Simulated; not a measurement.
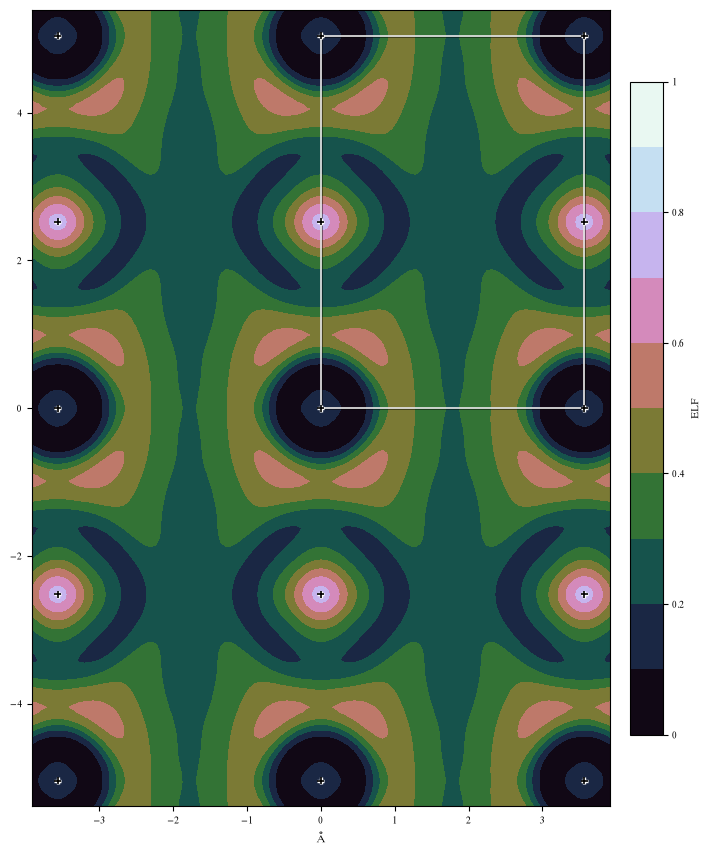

The ELF on a plane through atoms (crosses mark nuclei in the plane).

The calculation used an electronic-structure code, DFT PBE, scalar-relativistic, plane waves, PAW.

Candidates:
A. InP, a = 5.71 Å, b = 5.71 Å, c = 5.71 Å, α = 90.00°, β = 90.00°, γ = 90.00°. Space group Fm-3m; changed on purpose from its base cell (strain +0.030 along x and y, +0.030 along z, atoms carried along); computed pressure about −5 GPa in this cell.
B. AlN, a = 3.13 Å, b = 3.13 Å, c = 5.02 Å, α = 90.00°, β = 90.00°, γ = 120.00°. Space group P6₃mc.
C. AlNi3, a = 3.57 Å, b = 5.04 Å, c = 5.04 Å, α = 90.00°, β = 90.00°, γ = 90.00°. Space group Pm-3m; a structure from a database of computed crystals, not necessarily the ambient phase; spin-polarised.

Which system is this?

Answer. Candidate C: AlNi3 on the (010) plane of the calculation cell, which holds Al and Ni. Al–Ni (2.52 Å): the ELF is about 0.35 at the midpoint.

Time and hardware: 3 timed runs behind this (PBE single point; inputs of 2 to 8 atoms) needed 3.8 s to 6.2 min of wall time each, on 2 to 4 threads of Arm Neoverse N1 or Intel Xeon at 2.5 GHz (Skylake/Cascade Lake). The hosts were shared, so the times are rough. The program was a development build.
